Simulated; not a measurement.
# Single-point calculation of Al₁₆H₂N₁₆O (part 1 of 2)

- system: Al₁₆H₂N₁₆O (slab, 35 atoms in the cell)
- method: DFT PBE+D3(BJ), scalar-relativistic, plane waves, PAW, no spin polarisation

The structure derives from an entry of the Crystallography Open Database. It belongs to a series of runs on one base structure; here: the whole at its places in the relaxed adsorbed structure.

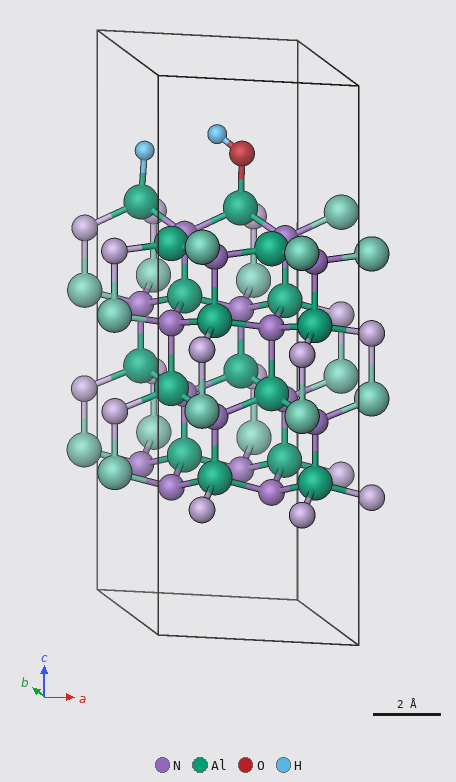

**Figure 1.** The structure (ball-and-stick view of the cell of the calculation, with the vacuum cut short, seen slightly off an axis; neighbours outside the cell are drawn fainter). An atom can appear more than once, as a periodic image.

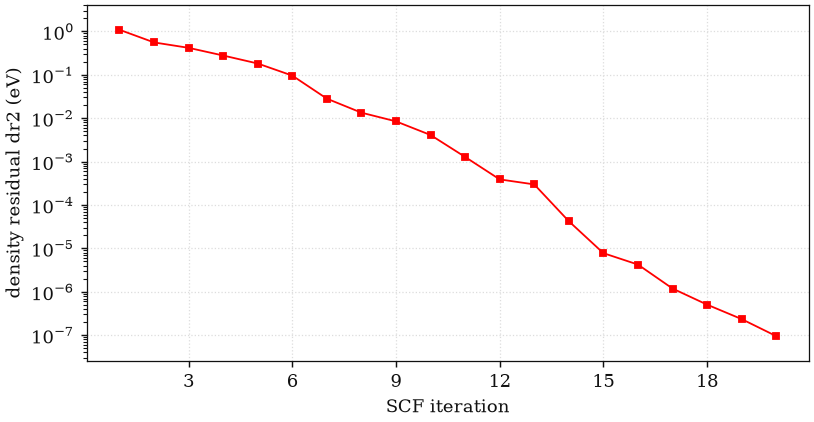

**Figure 2.** Convergence of the self-consistent field: density residual dr2 against the SCF iteration. The residual falls at every step.

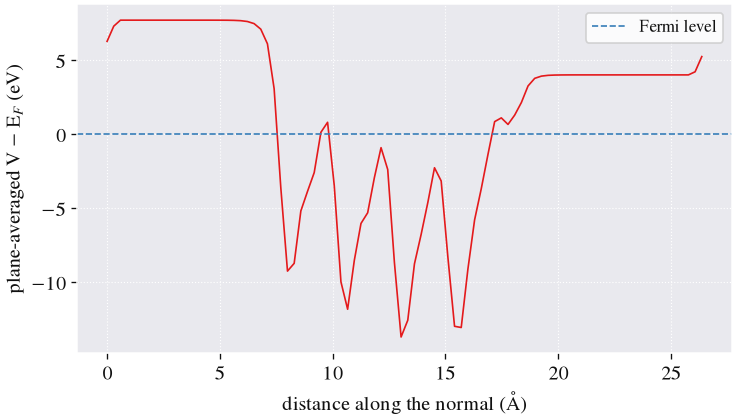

**Figure 3.** Plane average of the electrostatic potential energy of an electron across the cell, from the Fermi level. The vacuum level lies 4.02 eV above the Fermi level on the upper side and 7.72 eV on the lower.

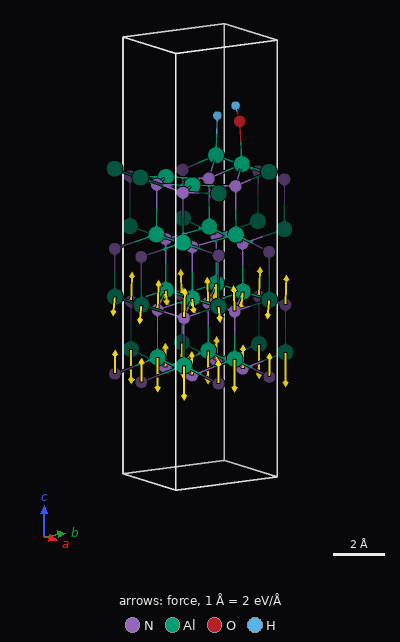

**Figure 4.** Forces on the atoms as yellow arrows (ball-and-stick view of the cell of the calculation, with the vacuum cut short, seen slightly off an axis; neighbours outside the cell are drawn fainter); the smallest are left out. The largest act on Al5 (2.96 eV/Å); Al7 (2.95 eV/Å); Al6 (2.84 eV/Å); Al8 (2.84 eV/Å), among others. Atoms are counted from 1 in the order of the input and aren't labelled in the picture. The geometry is not a stationary point of this energy.

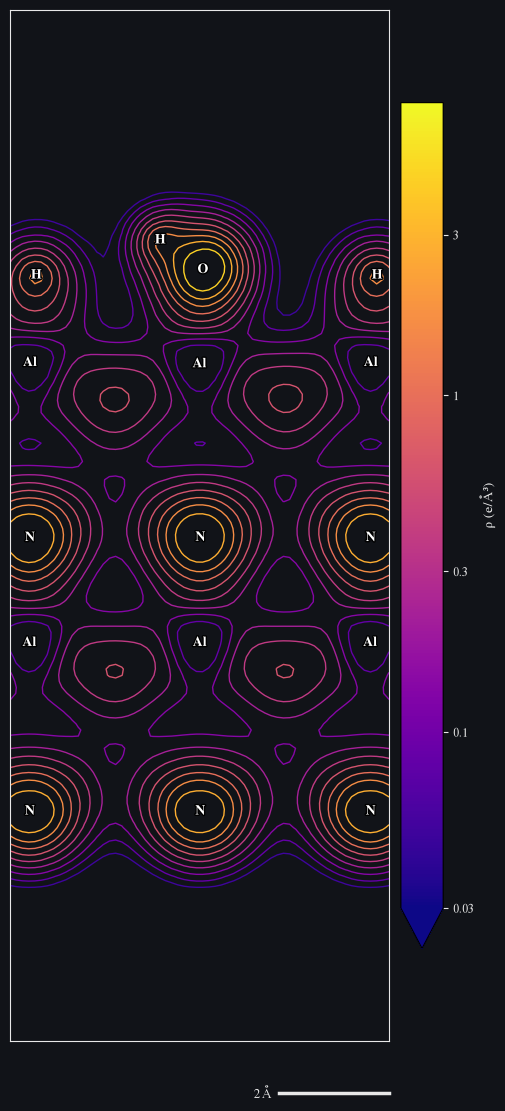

**Figure 5.** Valence electron density on the (010) plane of the calculation cell, a cut from vacuum to vacuum. O–H (0.97 Å): the density is about 3.7 e/Å³ at the midpoint. Al–H (1.60 Å): ρ at the midpoint is about 0.45 e/Å³. Al–O (1.73 Å): ρ is about 0.84 e/Å³ halfway. Al–N (1.91 Å): ρ is about 0.64 e/Å³ halfway. The density dies away to nearly zero in the vacuum. Core electrons are frozen (PAW), so the fields are smoothed inside the atomic spheres.

The input that produced these results follows, with the program's output.

The input
```yaml
crystal:
  lattice:
    - [6.2188310381, 0.0, 0.0]
    - [-3.109415519, 5.3856656608, 0.0]
    - [0.0, 0.0, 26.6624460751]
  atoms:
    - { symbol: "N", position: [0.1666666667, 0.3333333333, 0.3000474892] }
    - { symbol: "N", position: [0.1666666667, 0.8333333333, 0.3000474892] }
    - { symbol: "N", position: [0.6666666667, 0.3333333333, 0.3000474892] }
    - { symbol: "N", position: [0.6666666667, 0.8333333333, 0.3000474892] }
    - { symbol: Al, position: [0.3333333333, 0.1666666667, 0.3221035764] }
    - { symbol: Al, position: [0.3333333333, 0.6666666667, 0.3221035764] }
    - { symbol: Al, position: [0.8333333333, 0.1666666667, 0.3221035764] }
    - { symbol: Al, position: [0.8333333333, 0.6666666667, 0.3221035764] }
    - { symbol: "N", position: [0.3333333333, 0.1666666667, 0.3934144771] }
    - { symbol: "N", position: [0.3333333333, 0.6666666667, 0.3934144771] }
    - { symbol: "N", position: [0.8333333333, 0.1666666667, 0.3934144771] }
    - { symbol: "N", position: [0.8333333333, 0.6666666667, 0.3934144771] }
    - { symbol: Al, position: [0.1666666667, 0.3333333333, 0.4154705642] }
    - { symbol: Al, position: [0.1666666667, 0.8333333333, 0.4154705642] }
    - { symbol: Al, position: [0.6666666667, 0.3333333333, 0.4154705642] }
    - { symbol: Al, position: [0.6666666667, 0.8333333333, 0.4154705642] }
    - { symbol: "N", position: [0.1666883791, 0.333910021, 0.4917738504] }
    - { symbol: "N", position: [0.1661536751, 0.8320609858, 0.4872948348] }
    - { symbol: "N", position: [0.6676544303, 0.3351503942, 0.4921688288] }
    - { symbol: "N", position: [0.6660276233, 0.8315290579, 0.4874632428] }
    - { symbol: Al, position: [0.3292253173, 0.1585403543, 0.5060858575] }
    - { symbol: Al, position: [0.3372795463, 0.6749802541, 0.5075696043] }
    - { symbol: Al, position: [0.8289190469, 0.158162229, 0.5062025673] }
    - { symbol: Al, position: [0.8388518748, 0.676384114, 0.508043937] }
    - { symbol: "N", position: [0.3302229968, 0.1605872304, 0.5807848717] }
    - { symbol: "N", position: [0.3352877564, 0.6715013737, 0.5798288571] }
    - { symbol: "N", position: [0.8291863263, 0.1592634873, 0.58101661] }
    - { symbol: "N", position: [0.8381886068, 0.6733965476, 0.5808326519] }
    - { symbol: Al, position: [0.1673678159, 0.3352524267, 0.5846548357] }
    - { symbol: Al, position: [0.1669340239, 0.8299134448, 0.607107268] }
    - { symbol: Al, position: [0.6679945307, 0.3363709216, 0.5846224068] }
    - { symbol: Al, position: [0.6623193595, 0.8262808839, 0.6062436952] }
    - { symbol: O, position: [0.6632735999, 0.804555104, 0.6708014679] }
    - { symbol: H, position: [0.545355553, 0.8250568763, 0.6909680211] }
    - { symbol: H, position: [0.185717327, 0.833150661, 0.6669356489] }
basis:
  ecutwfc: 420
kpoints:
  mp_grid: { grid: [3, 3, 1] }
hamiltonian:
  xc: pbe
  dispersion: d3bj
scf:
  occupations: { method: gaussian, width: 0.05 }
output:
  forces: true
  eigenvalues: true
  write_density: true
  volumetric_format: npy
efield:
  axis: 3
  dipole_correction: true
  ramp_width: 0.04
```

Launched with:
```bash
dft run input.yaml --threads 2 --pin off --max-ram 5120MiB --backend cpu --events-out ev --progress --plain --runs-dir out
```

What the program printed
```
Engine: dft, x86_64-unknown-linux-gnu
Pseudopotentials: kind: paw
Pseudopotential: N, paw, valence charge 5, recommended cutoff 420 eV (normal), N.paw
Pseudopotential: Al, paw, valence charge 3, recommended cutoff 420 eV (normal), Al.paw
Pseudopotential: O, paw, valence charge 6, recommended cutoff 420 eV (normal), O.paw
Pseudopotential: H, paw, valence charge 1, recommended cutoff 420 eV (normal), H.paw
Functional definition: PBE
  parameter kappa = 0.804
  parameter beta = 0.06672455060314922
  exchange = pbe_x(kappa = kappa, mu = beta*pi^2/3)
  correlation = pbe_c(beta = beta)
Crystal: 35 atoms, lattice volume = 892.993 Å³
Basis set: ecut = 420 eV, 17519 PW (Γ), exchange–correlation on 90×90×360 points (8 copies of the dense FFT grid, shifted against one another)
Bands: 103, of which v1, the nominal top of the filled ones, is band 68 counted from 1 (67 counted from 0)
Symmetry: 1 space group operations
Space group: P1 (ITA 1), of the structure as read, at distance tolerance 9.6e-5 Å
k-points: 5 of 9 (time reversal used)
Non-local potential: N, projectors of the file, l = 0: 2, l = 1: 2, l = 2: 1
Non-local potential: Al, projectors of the file, l = 0: 2, l = 1: 2, l = 2: 1
Non-local potential: O, projectors of the file, l = 0: 2, l = 1: 2, l = 2: 1
Non-local potential: H, projectors of the file, l = 0: 2, l = 1: 1
PAW form: soft (Blöchl's): semilocal exchange-correlation on the pseudo side does not see the compensation charge
PAW one-centre angular grid: N, 110 points (default); XC on 64 Gauss nodes
PAW one-centre angular grid: Al, 110 points (default); XC on 64 Gauss nodes
PAW one-centre angular grid: O, 110 points (default); XC on 64 Gauss nodes
PAW one-centre angular grid: H, 110 points (default); XC on 64 Gauss nodes
Initial density: superposition of atomic densities (neutral atoms: chi_scale 0, normalization atom), corrected by the library's trained network
Initial wavefunctions: pseudopotential atomic-orbital guess
Functional: x = pbe(κ = 0.804, μ = 0.2195149727645171), c = pbe(β = 0.06672455060314922)
```

The PBE+D3(BJ) single point behind this (35 atoms in its input) took 66 s of wall time on 2 threads of Intel Xeon Platinum 8259CL (Skylake/Cascade Lake), with a peak memory of 1.4 GiB. The host was shared, so the time is rough. The program was a development build.
